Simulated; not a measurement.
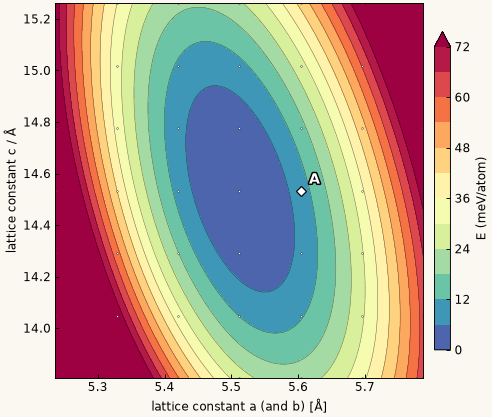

In₂O₃ (R-3c, No. 167; 10 atoms in the cell). The energy is mapped over the lattice constants a and c of the conventional cell. The first coordinate is: lattice constant a (and b); the second: lattice constant c. Nothing is relaxed (fractional coordinates fixed). Grid: 7 × 7 points. Points are written as (first, second). Energies are in meV/atom, from the lowest grid point. These are results of DFT PBEsol, scalar-relativistic, plane waves, PAW, not measurements. Settings: cutoff 520 eV, k-mesh 6×6×6, gaussian smearing 0.05 eV, no spin polarisation.

In the figure: filled contours, dots at the grid points, one colour for all values above the top of the scale, the point A. Between grid points the surface is interpolated.

Question: Which way does the force act at A, and how strong is it?

Answer: A, at (5.604 Å, 14.534 Å), is not a stationary point. The computed force is 195 meV/atom for each Å towards smaller values of lattice constant a (and b) and 18 meV/atom for each Å towards smaller values of lattice constant c.

The run behind this (10 atoms in its input) took 4.8 min (wall time) on 2 threads of Intel Xeon Platinum 8375C (Ice Lake). Launch command: `dft run input.yaml --threads 2 --pin off --max-ram 4096MiB --backend cpu --events-out ev --progress --plain --runs-dir out`. The host was shared, and the program was a development build.
